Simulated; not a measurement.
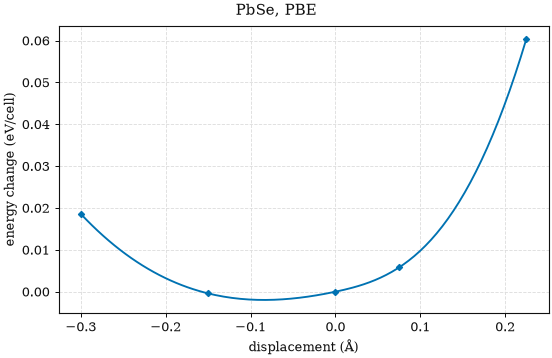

Plotted: energy change against displacement for PbSe, space group Fmm2 (No. 42).

Structure:
```
CELL_PARAMETERS angstrom
0.00000 12.00080 3.12544
3.11815 0.00000 3.12544
3.11815 12.00080 0.00000
ATOMIC_POSITIONS crystal
Pb 0.19073 0.80527 0.19473
Pb 0.80527 0.19073 0.80927
Se 0.67442 0.29558 0.70442
Se 0.29558 0.67442 0.32558
```

Computed with an electronic-structure code: all atoms of one element of a crystal moved along a line, all else fixed, by plane-wave density functional theory with PAW datasets, free energies less that of the undisturbed cell, pressure positive in compression; scalar-relativistic. Level: PBE, no spin polarisation.

wave cutoff 420 eV; k mesh 6×6×6; occupations Gaussian; smearing width 0.05 eV; k shift (0, 0, 0) (mesh steps); start as given; moved element Pb; direction (0, 0, 1) (Cartesian unit vector).

From this curve and the settings, what does the calculation give for the force along the direction (sum over moved atoms), pressure and gap on the k mesh at the same points?

The force along the direction (sum over moved atoms) falls from 0.2946 eV/Å at displacement −0.300 Å to −0.6982 eV/Å at 0.225 Å, and changes sign near −0.08 Å. The pressure goes from 0.216 GPa at displacement −0.300 Å to 0.517 GPa at 0.225 Å, not monotonically, with a low of −0.047 GPa at −0.150 Å, and changes sign near −0.18 Å and 0.03 Å. The gap on the k mesh stays open and runs from 1.762 eV at displacement −0.300 Å to 1.830 eV at 0.225 Å, with its least value, 1.676 eV, at −0.150 Å.

| displacement (Å) | force along the direction (sum over moved atoms) (eV/Å) | pressure (GPa) | gap on the k mesh (eV) |
| --- | --- | --- | --- |
| −0.300 | 0.2946 | 0.216 | 1.762 |
| −0.150 | 0.0278 | −0.047 | 1.676 |
| 0.000 | −0.0362 | −0.036 | 1.680 |
| 0.075 | −0.1320 | 0.071 | 1.716 |
| 0.225 | −0.6982 | 0.517 | 1.830 |

Keep in mind: reference crystal is not relaxed.

Timing: 5 of the runs behind this (PBE single point; inputs of 4 atoms) needed 15 to 21 s of wall time each (median 17 s), on one thread (processor not recorded). Launch command: `dft run input.yaml --threads 1 --pin off --max-ram 1228MiB --backend cpu --events-out ev --progress --plain --runs-dir out`. The program was a development build.
